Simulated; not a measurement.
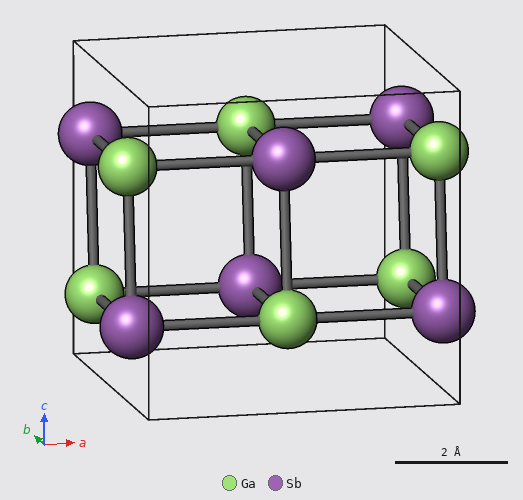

This ball-and-stick model is shown slightly off an axis. Atoms at the boundary of the conventional unit cell (the box) are drawn once for each face, edge or corner they touch.

Cell parameters: a = 5.73 Å, b = 5.76 Å, c = 5.73 Å, α = 90.00°, β = 90.00°, γ = 90.00°.

Treated as bonds: Ga–Sb up to 3.39 Å (cut-off distances).

> Count the atoms and give the formula.

GaSb. The cell holds 4 Ga, 4 Sb, counting shared atoms by their share.

> What lattice type does the structure have?

Base-centred orthorhombic.

> Give the space group.

Cmcm (No. 63), with Ga on 4c and Sb on 4c.

> Describe the bonded network.

The bonds build a three-dimensional framework.

The model was built from a structure listed in the Materials Project, with elements exchanged, so it need not be a known form of the compound. The cell was then strained or its atoms displaced on purpose. The program was used for an electronic-structure calculation on it.

Timing: the PBE single point behind this (4 atoms in its input) took 46 s of wall time on one thread (processor not recorded). Launch command: `dft run input.yaml --threads 1 --pin off --max-ram 1331MiB --backend cpu --events-out ev --progress --plain --runs-dir out`. The program was a development build.
